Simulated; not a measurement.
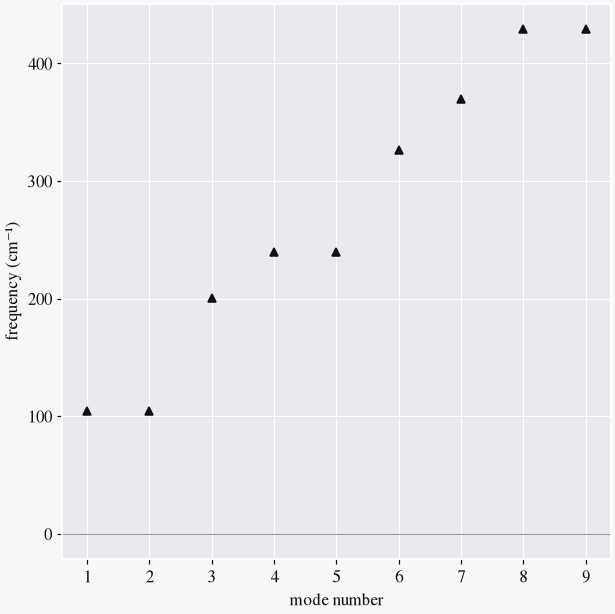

The picture above shows the zone-centre optical phonon frequencies (the three acoustic modes are left out).

Method: harmonic phonon frequencies at the zone centre with atoms at rest in the given cell, without the long-range term of polar modes, the three translations left out, imaginary frequencies are negative; plane waves with PAW datasets, Γ-centred k mesh. Level: PBE, no spin polarisation.

**For which of these solids was it computed?**
A. Ge₂Pt, Pnnm (No. 58), 18.3 Å³/atom
B. MgB₂, P6/mmm (No. 191), 9.6 Å³/atom
C. SiSnGe₂, P-4m2 (No. 115), 25.7 Å³/atom
D. SnO, P4/nmm (No. 129), 19.0 Å³/atom

D, SnO: modes from 104.5 to 429.0 cm⁻¹. The others give: Ge₂Pt, modes from 72.7 to 234.4 cm⁻¹; MgB₂, modes from 331.1 to 685.7 cm⁻¹; SiSnGe₂, modes from 70.2 to 351.1 cm⁻¹.

For Ge₂Pt, limits of the calculation: metal sensitive to the k mesh.

For MgB₂, limits of the calculation: metal sensitive to the k mesh.

For SiSnGe₂, limits of the calculation: metal sensitive to the k mesh.

For SnO, limits of the calculation: a crossing between the sampled k points may be missed.

Timing: 4 timed runs behind this (PBE phonon) took 2.5 to 23 min of wall time each, on 1 to 2 threads of various AMD EPYC, Arm Neoverse and Intel Xeon processors. Launch command of the longest: `dft run input.yaml --threads 1 --pin off --max-ram 3072MiB --backend cpu --events-out ev --progress --plain --runs-dir out`. The hosts were shared, and the program was a development build.
